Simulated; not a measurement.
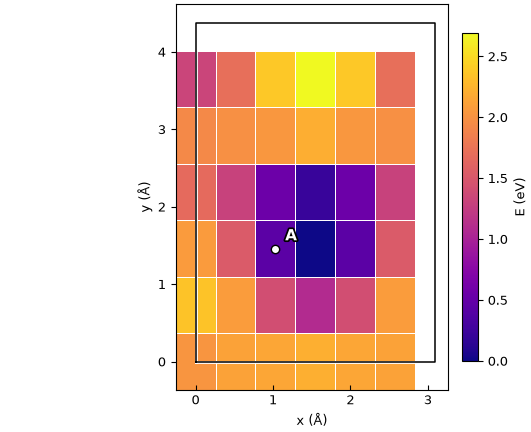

F on a SiC(110) slab cut from the F-43m phase, its upper half relaxed before the scan (32 atoms of substrate and one adsorbate in a 2 × 2 cell). F is moved over the surface cell; relaxed at each place: the height of the adsorbate's atoms; substrate rigid; the origin of the map has the adsorbate above C29. Places are given modulo a cell vector. The map is drawn in real space over the plane of the surface. Grid: 6 × 6 points; 24 points were computed and 12 follow by symmetry. Places are given in fractions of the 1 × 1 surface cell. Energies: eV, counted from the lowest grid point. Energies and slopes of some neighbouring points disagree (a jump in structure or state, or too coarse a mesh). The magnetic moment jumps between some neighbouring points. Method: DFT PBE, scalar-relativistic, plane waves, PAW. Settings: cutoff 420 eV, k-mesh 5×3×1, gaussian smearing 0.05 eV, spin-polarised.

Drawn: one coloured cell a grid point, the outline of one cell of the plane, the point A.

Is A at rest? If not, where is it pushed?

A, at (2/6, 2/6) of the cell vectors, is not a stationary point. The computed force is 2 eV/Å in the plane, pointing up and right in the picture (components 1.7 and 1.1 eV/Å).

PAW datasets: the set soft_1.

Cost: the run behind this (33 atoms in its input) took 74 min (wall time) on 4 threads of Intel Xeon 6975P-C (Granite Rapids). Launch command: `dft run input.yaml --threads 4 --pin off --max-ram 12288MiB --backend cpu --events-out ev --progress --plain --runs-dir out`. The host was shared with other jobs. The program was a development build.
